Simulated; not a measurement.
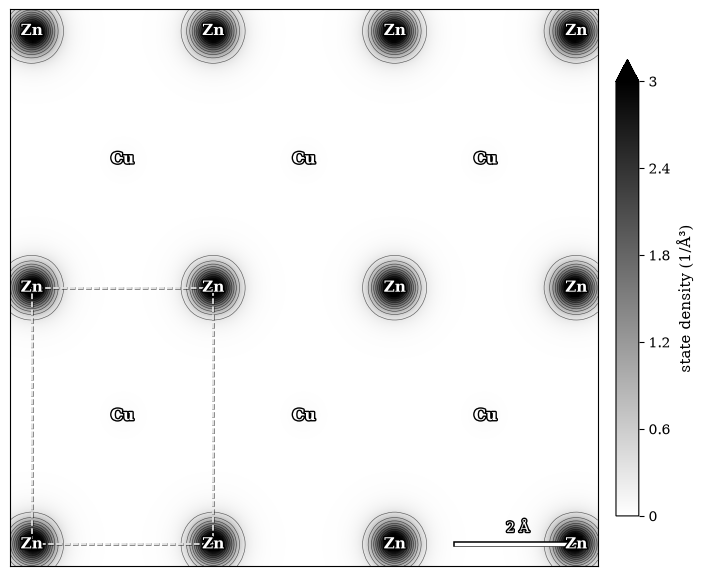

Figure. ZnCu. Density of the Kohn–Sham states from −10.3 to −6.8 eV about the Fermi level (the lower third of the occupied valence band), scaled to one electron a cell: a map on the (011) plane of the conventional cell.

Space group Pm-3m; the calculation finds a residual pressure of about 2 GPa at this fixed cell.

These are results of DFT PBE, scalar-relativistic, plane waves, PAW, not measurements.

The plotted fields are those of the smooth pseudo-waves, so they aren't physical inside the PAW spheres.

Question: What is the character of these states?

Answer: Löwdin projections on the PAW files' atomic orbitals give Zn 3d (90 %).
In space (atomic cells sized by Bader volumes) the density divides as Zn about 90 % and Cu about 10 %.
It nearly vanishes midway along the shortest Cu–Zn contact.
It nearly vanishes midway along the shortest Zn–Zn contact.
Little of the density lies between the atoms' surroundings.

Run time: 2.2 s on 1 thread of Intel(R) Xeon(R) Platinum 8375C CPU @ 2.90GHz (Ice Lake), with other jobs on the host, peak memory 0.4 GiB.
